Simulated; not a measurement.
**KAsH2O4: molecular dynamics (part 2 of 2)**

Continued. System: KAsH2O4 (Fdd2, 16 atoms in the cell). Method: DFT LDA, scalar-relativistic, plane waves, PAW, no spin polarisation; cutoff 420 eV, 2×2×2 k-mesh, Fermi–Dirac smearing of 0.05 eV. The structure derives from a Materials Project entry. It belongs to a series of runs on one base structure; here: dynamics from the start.

Geometry of the input (Å; fractional positions):
```
0.0000  5.6057  3.7069
5.5301  0.0000  3.7069
5.5301  5.6057  0.0000
K  0.9953  0.9953  0.5047
K  0.7453  0.7453  0.2547
H  0.9117  0.3445  0.7172
H  0.3445  0.9117  0.0266
H  0.2234  0.5328  0.9055
H  0.5328  0.2234  0.3383
As 0.2670  0.2670  0.7330
As 0.5170  0.5170  0.9830
O  0.0358  0.2011  0.7248
O  0.7304  0.5501  0.6973
O  0.2011  0.0358  0.0383
O  0.5501  0.7304  0.0221
O  0.5527  0.2279  0.5196
O  0.2117  0.5252  0.0488
O  0.2279  0.5527  0.6999
O  0.5252  0.2117  0.2142
```

## What the program printed, continued
```
md step    49: t =    24.50 fs  T =  1646.3 K  F+E_penalty+E_count = -17043.41752303 eV  E_kin = 3.191950 eV  conserved = -17040.22557347 eV  (4 SCF iters)
md step    50: t =    25.00 fs  T =  1608.1 K  F+E_penalty+E_count = -17043.34452367 eV  E_kin = 3.118035 eV  conserved = -17040.22648894 eV  (9 SCF iters)
md step    51: t =    25.50 fs  T =  1580.1 K  F+E_penalty+E_count = -17043.29179287 eV  E_kin = 3.063718 eV  conserved = -17040.22807455 eV  (5 SCF iters)
md step    52: t =    26.00 fs  T =  1550.2 K  F+E_penalty+E_count = -17043.23498351 eV  E_kin = 3.005665 eV  conserved = -17040.22931870 eV  (5 SCF iters)
md step    53: t =    26.50 fs  T =  1508.3 K  F+E_penalty+E_count = -17043.15403728 eV  E_kin = 2.924434 eV  conserved = -17040.22960363 eV  (4 SCF iters)
md step    54: t =    27.00 fs  T =  1451.3 K  F+E_penalty+E_count = -17043.04284213 eV  E_kin = 2.813879 eV  conserved = -17040.22896360 eV  (4 SCF iters)
md step    55: t =    27.50 fs  T =  1383.1 K  F+E_penalty+E_count = -17042.90946154 eV  E_kin = 2.681662 eV  conserved = -17040.22779914 eV  (4 SCF iters)
md step    56: t =    28.00 fs  T =  1312.1 K  F+E_penalty+E_count = -17042.77057671 eV  E_kin = 2.544055 eV  conserved = -17040.22652165 eV  (4 SCF iters)
md step    57: t =    28.50 fs  T =  1248.1 K  F+E_penalty+E_count = -17042.64528760 eV  E_kin = 2.419891 eV  conserved = -17040.22539682 eV  (4 SCF iters)
md step    58: t =    29.00 fs  T =  1199.8 K  F+E_penalty+E_count = -17042.55081742 eV  E_kin = 2.326254 eV  conserved = -17040.22456312 eV  (4 SCF iters)
md step    59: t =    29.50 fs  T =  1173.9 K  F+E_penalty+E_count = -17042.50010172 eV  E_kin = 2.276000 eV  conserved = -17040.22410191 eV  (4 SCF iters)
md step    60: t =    30.00 fs  T =  1174.0 K  F+E_penalty+E_count = -17042.50036438 eV  E_kin = 2.276298 eV  conserved = -17040.22406652 eV  (8 SCF iters)
md step    61: t =    30.50 fs  T =  1200.6 K  F+E_penalty+E_count = -17042.55230498 eV  E_kin = 2.327861 eV  conserved = -17040.22444443 eV  (5 SCF iters)
md step    62: t =    31.00 fs  T =  1250.9 K  F+E_penalty+E_count = -17042.65038578 eV  E_kin = 2.425273 eV  conserved = -17040.22511245 eV  (4 SCF iters)
md step    63: t =    31.50 fs  T =  1319.7 K  F+E_penalty+E_count = -17042.78471378 eV  E_kin = 2.558828 eV  conserved = -17040.22588603 eV  (4 SCF iters)
md step    64: t =    32.00 fs  T =  1401.3 K  F+E_penalty+E_count = -17042.94371129 eV  E_kin = 2.717039 eV  conserved = -17040.22667241 eV  (4 SCF iters)
md step    65: t =    32.50 fs  T =  1489.4 K  F+E_penalty+E_count = -17043.11541976 eV  E_kin = 2.887848 eV  conserved = -17040.22757221 eV  (4 SCF iters)
md step    66: t =    33.00 fs  T =  1576.9 K  F+E_penalty+E_count = -17043.28622292 eV  E_kin = 3.057511 eV  conserved = -17040.22871144 eV  (4 SCF iters)
md step    67: t =    33.50 fs  T =  1655.4 K  F+E_penalty+E_count = -17043.43955523 eV  E_kin = 3.209700 eV  conserved = -17040.22985563 eV  (4 SCF iters)
md step    68: t =    34.00 fs  T =  1717.2 K  F+E_penalty+E_count = -17043.55981520 eV  E_kin = 3.329523 eV  conserved = -17040.23029174 eV  (5 SCF iters)
md step    69: t =    34.50 fs  T =  1760.3 K  F+E_penalty+E_count = -17043.64256237 eV  E_kin = 3.413137 eV  conserved = -17040.22942572 eV  (5 SCF iters)
md step    70: t =    35.00 fs  T =  1791.9 K  F+E_penalty+E_count = -17043.70210299 eV  E_kin = 3.474382 eV  conserved = -17040.22772122 eV  (9 SCF iters)
md step    71: t =    35.50 fs  T =  1824.3 K  F+E_penalty+E_count = -17043.76385036 eV  E_kin = 3.537210 eV  conserved = -17040.22664038 eV  (4 SCF iters)
md step    72: t =    36.00 fs  T =  1865.2 K  F+E_penalty+E_count = -17043.84348349 eV  E_kin = 3.616431 eV  conserved = -17040.22705265 eV  (5 SCF iters)
SCF 170 converged in 4 iterations: F = -17043.685807 eV  dr2 = 1.44e-8
md step   169: t =    84.50 fs  T =  1783.5 K  F+E_penalty+E_count = -17043.68580671 eV  E_kin = 3.457950 eV  conserved = -17040.22785633 eV  (4 SCF iters)
iter 1 solved again at ethr=5.15e-6 eV; its pass at ethr=3.10e-3 eV (dr2=5.15e-3 eV) is discarded
SCF iter   1: F=—  HF=-17043.641193 eV  |F-HF|=—  |Δ(HF+E_count)|=         —  Δρ=2.30e-3  dr2=5.67e-3  ethr=5.15e-6  ⟨swp⟩=3.8  Hψ=2785  notcnv=0
preconditioner: auto → Resta (q_TF=auto, 2.375 Å⁻¹)  ε∞=3.0  [insulator: Δε(μ)=2.693 eV  Ē_g=15.263 eV  σ=0.050 eV  W_gap=1.00  n_scr=54 (ndim 8)  ℏωp=21.4 eV  f_vac=0.269  D(μ)=0.00/eV (n_scr^D=0)  ε∞_Penn≈3.0]
SCF iter   2: F=—  HF=-17043.639837 eV  |F-HF|=—  |Δ(HF+E_count)|=   1.36e-3  Δρ=1.04e-3  dr2=1.05e-3  ethr=5.15e-6  ⟨swp⟩=2.0  Hψ=712  notcnv=0
SCF iter   3: F=—  HF=-17043.639659 eV  |F-HF|=—  |Δ(HF+E_count)|=   1.77e-4  Δρ=4.59e-4  dr2=2.81e-4  ethr=1.05e-6  ⟨swp⟩=2.0  Hψ=718  notcnv=0
SCF iter   4: F=—  HF=-17043.639614 eV  |F-HF|=—  |Δ(HF+E_count)|=   4.53e-5  Δρ=1.03e-4  dr2=2.56e-5  ethr=2.81e-7  ⟨swp⟩=2.0  Hψ=729  notcnv=0
SCF iter   5: F=—  HF=-17043.639615 eV  |F-HF|=—  |Δ(HF+E_count)|=   4.29e-7  Δρ=4.86e-5  dr2=5.03e-6  ethr=2.56e-8  ⟨swp⟩=2.0  Hψ=732  notcnv=0
SCF iter   6: F=—  HF=-17043.639442 eV  |F-HF|=—  |Δ(HF+E_count)|=   1.73e-4  Δρ=1.75e-5  dr2=5.62e-7  ethr=5.03e-9  ⟨swp⟩=2.0  Hψ=799  notcnv=0
SCF iter   7: F=—  HF=-17043.639442 eV  |F-HF|=—  |Δ(HF+E_count)|=   1.20e-7  Δρ=7.66e-6  dr2=1.18e-7  ethr=5.62e-10  ⟨swp⟩=2.0  Hψ=928  notcnv=0
SCF iter   8: F=-17043.639442 eV  HF=-17043.639442 eV  |F-HF|=2.52e-9  |Δ(HF+E_count)|=   2.17e-8  Δρ=2.23e-6  dr2=1.22e-8  ethr=1.60e-11  ⟨swp⟩=3.4  Hψ=2068  notcnv=0
SCF 171 converged in 8 iterations: F = -17043.639442 eV  dr2 = 1.22e-8
md step   170: t =    85.00 fs  T =  1759.7 K  F+E_penalty+E_count = -17043.63944189 eV  E_kin = 3.411806 eV  conserved = -17040.22763549 eV  (8 SCF iters)
```

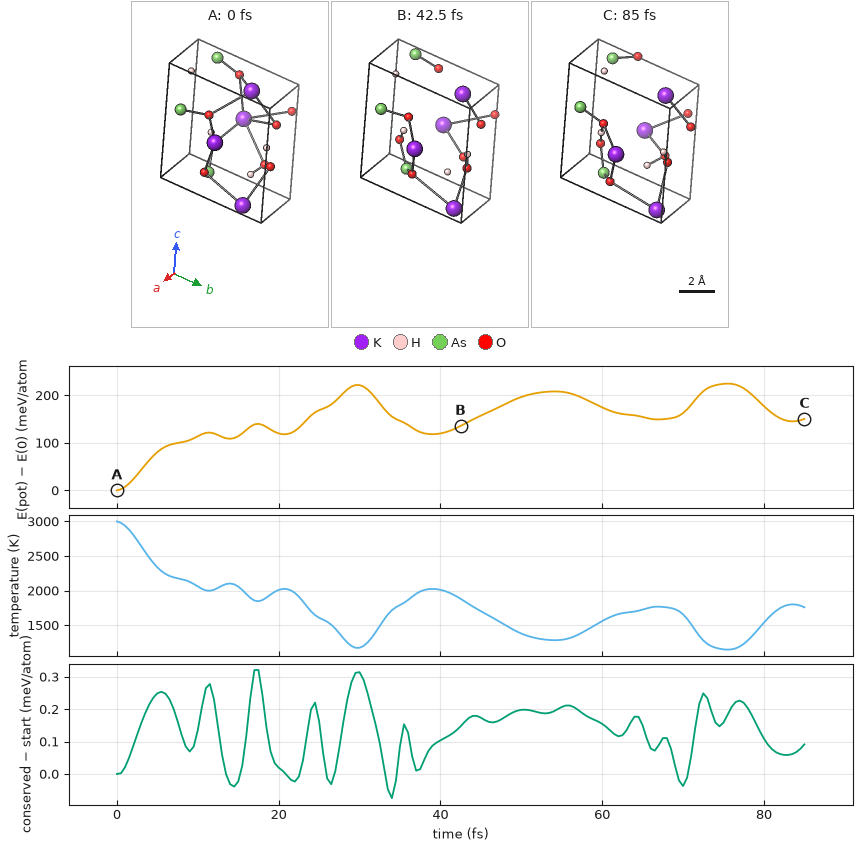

*Frames of the molecular dynamics (ball-and-stick, reduced simulation cell, seen slightly off an axis) above the curves, on which the letters mark them.*

The trajectory kept here has 171 frames over 85 fs. The temperature starts at 3000 K, ranges from 1147 to 3000 K and averages 1520 K over the second half. The potential energy ends 150.4 meV/atom above its first value. The conserved quantity stays within 0.4 meV/atom. With the common drift removed, the root-mean-square displacement is 0.69 Å, and O13 has moved furthest (1.19 Å).

```
SCF converged after 8 iterations
Free energy (F): -17043.639442 eV
Harris-Foulkes:  -17043.639442 eV  (|F-HF|=2.52e-9)
Internal energy: -17043.639442 eV  (E = F + TS)
E sigma→0 (E₀):  -17043.639442 eV
Fermi energy:    3.671238 eV
--- Per-component energies (eV) ---
  E_band       = -1216.147652
  E_kinetic    = 2172.487999
  E_local      = -11624.027425  (includes V_loc(G=0)·N_el)
  E_nonlocal   = -877.395746
  E_hartree    = 5159.162511
  E_xc         = -1035.662371
  E_vxc        = -1274.412139  (∫ρ·V_xc dr)
  E_paw        = -6189.281113  (= ΣΔE_a)
  E_vpaw       = 68.859884  (= ΣTr[D̂ρ^β])
  E_aug_tail   = 0.016427  (compensation charges beyond the density's cutoff)
  E_ewald      = -4654.380555
  E_core_change = 5.440832  (= ΣΔE_core)
  E_smearing   = -0.000000  (= −TS)
  E_closure    = -0.000000  (closes the sum)
  Σ components = -17043.639442   (vs F -17043.639442, Δ=0.00e0)
--- Forces (eV/Å), atoms counted from 1 ---
  atom   1  K      0.09253252    -0.39704166     0.25471174
  atom   2  K      0.40321296    -0.07491207    -0.81162220
  atom   3  H     -0.62830600     0.54110166     0.19351788
  atom   4  H     -0.06124749    -0.13267595    -0.66037243
  atom   5  H     -0.07539847     1.10741599     0.25681942
  atom   6  H     -0.25841702    -0.86407468     0.55254645
  atom   7  As    -0.85146564    -5.30468339     0.81274869
  atom   8  As     0.21824711     1.61731587    -0.17498732
  atom   9  O      0.80133962     0.49332871     0.13683819
  atom  10  O      0.05689254    -0.01876346     0.45045889
  atom  11  O      0.63917439     1.03198641    -0.24759359
  atom  12  O     -1.92663707     1.68286217    -0.26273400
  atom  13  O      1.25451552     3.35958459     0.06113452
  atom  14  O      1.97242467    -0.89469606    -1.10040006
  atom  15  O     -2.18965534    -0.80013953    -0.91326176
  atom  16  O      0.55277799    -1.34657662     1.45222478
  max |Σ_I F_I| component: 3.20e-5 eV/Å
--- MD trajectory: 170 steps, t = 0.0 → 85.0 fs ---
  final state: T = 1759.7 K   F+E_penalty+E_count = -17043.63944189 eV   E_kin = 3.411806 eV
  conserved energy: peak-to-peak 6.333e-3 eV (3.958e-4 eV/atom) over 85.0 fs
```

## Trajectory as extended XYZ (Å, eV, eV/Å), 6 of the 171 frames kept, from step=0 to step=170
```
16
Lattice="0.0000 5.6057 3.7069 5.5301 0.0000 3.7069 5.5301 5.6057 0.0000" Properties=species:S:1:pos:R:3:forces:R:3 step=0 time_fs=0.0 energy=-17046.04580 temperature=3000.0
K     8.2952    8.4085    7.3788    0.0000   0.0000  -0.0336
K     5.5301    5.6057    5.5254    0.0000   0.0000  -0.0336
H     5.8713    9.1311    4.6567    0.0604  -0.0115   0.0228
H     5.1890    2.0802    4.6567   -0.0604   0.0115   0.0228
H     7.9541    6.3283    2.8032   -0.0604  -0.0115   0.0228
H     3.1062    4.8830    2.8032    0.0604   0.0115   0.0228
As    5.5301    5.6057    1.9795    0.0000   0.0000   0.3050
As    8.2952    8.4085    3.8329    0.0000   0.0000   0.3050
O     5.1205    4.2635    0.8783    0.4150   0.7242   0.6978
O     6.8985    8.0035    4.7469    1.2004   0.5860  -0.8563
O     0.4096    1.3421    0.8783   -0.4150  -0.7242   0.6978
O     4.1618    3.2079    4.7469   -1.2004  -0.5859  -0.8563
O     4.1334    6.0107    2.8935    1.2004  -0.5860  -0.8563
O     3.1747    1.4607    2.7318   -0.4150   0.7242   0.6978
O     6.9269    5.2006    2.8935   -1.2004   0.5860  -0.8563
O     2.3555    4.1450    2.7318    0.4150  -0.7242   0.6978
16
Lattice="0.0000 5.6057 3.7069 5.5301 0.0000 3.7069 5.5301 5.6057 0.0000" Properties=species:S:1:pos:R:3:forces:R:3 step=34 time_fs=17.0 energy=-17043.82378 temperature=1856.6
K     8.2189    8.5838    7.3642   -0.1452  -0.0908   0.1954
K     5.3031    5.5643    5.7118    0.4599   0.0056  -0.4028
H     6.0516    9.0223    4.6910   -0.4667   1.2589  -0.4738
H     4.7691    2.2976    4.8718    0.5080  -0.0675  -0.2755
H     8.0304    6.3950    2.9167    1.3309   0.4210  -0.3232
H     3.3564    4.9062    2.7834    2.8788   3.0167   0.8648
As    5.5629    5.5504    1.8763   -1.1517   1.5539   1.8968
As    8.3004    8.3893    3.8548    0.7644   1.8458  -1.2133
O     5.4893    4.3356    0.6397    0.6693  -1.8045   0.7487
O     7.0956    7.9068    4.9733    0.2691   1.1456  -1.5305
O     0.0735    1.4354    1.0641    2.2401  -0.8831  -0.5145
O     4.2195    3.2637    4.5476   -0.2358   0.3867   1.5022
O     4.0459    5.9116    2.6065    1.8444   0.7322   0.0237
O     3.3576    1.4708    2.8494   -3.1676  -1.3740   0.3502
O     6.7366    5.1326    3.0546   -0.0500   0.8938  -1.3091
O     2.7206    4.1866    2.7049   -5.7478  -7.0402   0.4609
16
Lattice="0.0000 5.6057 3.7069 5.5301 0.0000 3.7069 5.5301 5.6057 0.0000" Properties=species:S:1:pos:R:3:forces:R:3 step=68 time_fs=34.0 energy=-17043.55982 temperature=1717.2
K     8.1293    8.7549    7.3635   -0.2075  -0.2294   0.3597
K     5.1131    5.5246    5.8707    0.8169   0.0484  -0.8968
H     6.3015    9.0841    4.5993   -0.3622   0.5628   0.0533
H     4.9503    2.5073    4.7113   -0.5872   0.0001   0.2496
H     8.2363    6.2291    3.0627   -1.6878  -0.9828   0.3472
H     3.5721    5.2037    2.7911   -1.1947  -1.6859   0.4510
As    5.6025    5.5350    1.8052   -0.5416   0.6344  -0.6531
As    8.3221    8.3981    3.8563    4.1382  -2.4764   1.1181
O     5.8397    4.3550    0.4976   -0.5841  -0.3701   1.2956
O     7.3286    7.9530    5.0302   -2.6286   0.0508   1.3394
O     0.0903    1.4165    1.1467    2.7408   0.8727  -1.9461
O     4.2744    3.3524    4.5789   -0.1695   0.0493   0.4357
O     4.0627    5.9356    2.4052   -1.0723   0.2510   0.2940
O     3.3151    1.3563    2.9814    0.8229   0.5080  -0.2187
O     6.5275    5.1563    3.0585    2.0390  -0.6551   1.4234
O     2.6426    3.8022    2.6869   -1.5224   3.4221  -3.6523
16
Lattice="0.0000 5.6057 3.7069 5.5301 0.0000 3.7069 5.5301 5.6057 0.0000" Properties=species:S:1:pos:R:3:forces:R:3 step=102 time_fs=51.0 energy=-17042.82044 temperature=1338.1
K     8.0269    8.9061    7.3849    0.0728  -0.8105   0.0347
K     4.9797    5.4886    5.9685    0.9750   0.1499  -0.8774
H     6.3628    9.1381    4.8251    0.6123  -0.3658  -0.6527
H     4.9694    2.5294    4.8984    0.3454   0.2739  -0.6673
H     7.6539    6.3107    3.1593    0.9313  -0.3478   0.0694
H     3.1723    4.8714    2.1789    0.3071   0.0334   0.8900
As    5.6238    5.5545    1.7396   -0.8439   2.7601   2.1590
As    8.4473    8.3444    3.8803   -2.9653   0.7539  -1.7612
O     6.0512    4.3865    0.5321   -1.3038   0.0588   1.1577
O     7.2689    8.0548    5.1442    0.8847   0.7993  -2.0924
O     0.5046    1.4868    0.9626   -1.4833  -1.5534   1.2852
O     4.2799    3.4137    4.6948    0.4430  -1.7241  -0.1927
O     3.8341    5.7745    2.3454    2.9140  -0.6020  -1.5686
O     3.1341    1.1467    3.1410   -1.3546   0.9455   0.6429
O     6.5769    5.1494    3.1576   -0.9453   1.6547  -1.9662
O     2.3787    3.8042    2.3181    1.4107  -2.0259   3.5395
16
Lattice="0.0000 5.6057 3.7069 5.5301 0.0000 3.7069 5.5301 5.6057 0.0000" Properties=species:S:1:pos:R:3:forces:R:3 step=136 time_fs=68.0 energy=-17043.63665 temperature=1758.4
K     7.9280    9.0056    7.4123    0.1086  -0.7107  -0.0036
K     4.9112    5.4625    6.0082    0.4019   0.2041  -0.2584
H     6.6083    9.0970    4.7250   -0.2569   0.2550   0.3108
H     5.1597    2.5373    4.5052    0.0095  -0.1387   0.8607
H     7.1889    6.0226    3.3161    1.8725   1.9296   0.3610
H     3.1440    4.3577    2.4080   -0.7104   0.1528  -0.5032
As    5.6128    5.6520    1.7315   -0.2261   1.5226  -2.1092
As    8.4961    8.3054    3.8327   -1.0649  -3.4012   1.2503
O     6.0483    4.4542    0.6898   -1.1204  -0.4907  -1.6850
O     7.3063    8.2541    4.9972    0.0402  -0.1726   1.1721
O     0.7394    1.3934    0.9068   -1.7716   0.7751   0.3668
O     4.3513    3.2331    4.7458    0.6035  -0.5763  -1.3947
O     4.0118    5.5160    2.1080   -0.9390  -0.2160   0.5936
O     2.8969    1.0876    3.3843    2.0442   0.6410  -0.5498
O     6.5469    5.3365    3.0592   -1.1825  -2.2096   2.0324
O     2.3631    3.5408    2.5083    2.1913   2.4357  -0.4438
16
Lattice="0.0000 5.6057 3.7069 5.5301 0.0000 3.7069 5.5301 5.6057 0.0000" Properties=species:S:1:pos:R:3:forces:R:3 step=170 time_fs=85.0 energy=-17043.63944 temperature=1759.7
K     7.8334    9.0562    7.4371    0.0925  -0.3970   0.2547
K     4.8778    5.4468    6.0187    0.4032  -0.0749  -0.8116
H     6.6571    9.2206    4.6262   -0.6283   0.5411   0.1935
H     5.3643    2.2981    4.7008   -0.0612  -0.1327  -0.6604
H     7.4572    5.9462    3.2020   -0.0754   1.1074   0.2568
H     3.3114    4.5049    2.3516   -0.2584  -0.8641   0.5525
As    5.6193    5.7765    1.7033   -0.8515  -5.3047   0.8127
As    8.5199    8.1858    3.8562    0.2182   1.6173  -0.1750
O     5.8637    4.4771    0.5985    0.8013   0.4933   0.1368
O     7.3614    8.4133    5.0407    0.0569  -0.0188   0.4505
O     0.7086    1.4553    0.9035    0.6392   1.0320  -0.2476
O     4.4969    2.9629    4.6273   -1.9266   1.6829  -0.2627
O     4.0073    5.2687    1.9387    1.2545   3.3596   0.0611
O     2.9386    0.9911    3.5069    1.9724  -0.8947  -1.1004
O     6.4819    5.5277    3.2000   -2.1897  -0.8001  -0.9133
O     2.5331    3.6146    2.5239    0.5528  -1.3466   1.4522
```

The LDA dynamics run behind this (16 atoms in its input) took 9.7 min on one thread of Intel Xeon Platinum 8259CL (Skylake/Cascade Lake), with a peak memory of 0.6 GiB. Command: `dft run input.yaml --threads 1 --pin off --max-ram 3072MiB --backend cpu --events-out ev --progress --plain --runs-dir out`. The host was shared, and the program was a development build.
